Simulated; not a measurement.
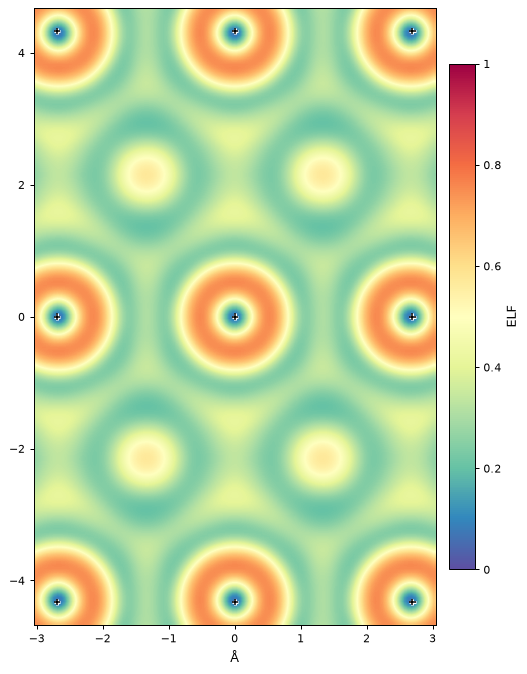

The electron localisation function on a plane through atoms (crosses mark nuclei in the plane).

All numbers below come from Kohn-Sham DFT of a periodic cell, PBEsol, built-in PAW.

Candidates:
A. TlCu2S2, a = 3.41 Å, b = 3.41 Å, c = 11.90 Å, α = 90.00°, β = 90.00°, γ = 90.00°. Space group I4/mmm; computed pressure about 30 GPa in this cell.
B. Tc, a = 2.70 Å, b = 2.70 Å, c = 4.32 Å, α = 90.00°, β = 90.00°, γ = 120.00°. Space group P6₃/mmc; computed pressure about 10 GPa in this cell.

Question: Which system is this?

Answer: Candidate B: Tc on the (100) plane of the conventional cell, which holds Tc.

Of two timed runs behind this (PBEsol cell relaxation), the shorter took 7.1 s of wall time and the longer 2.2 min, on 2 threads of Arm Neoverse V1 or Arm Neoverse V2. Shared hosts; development build.
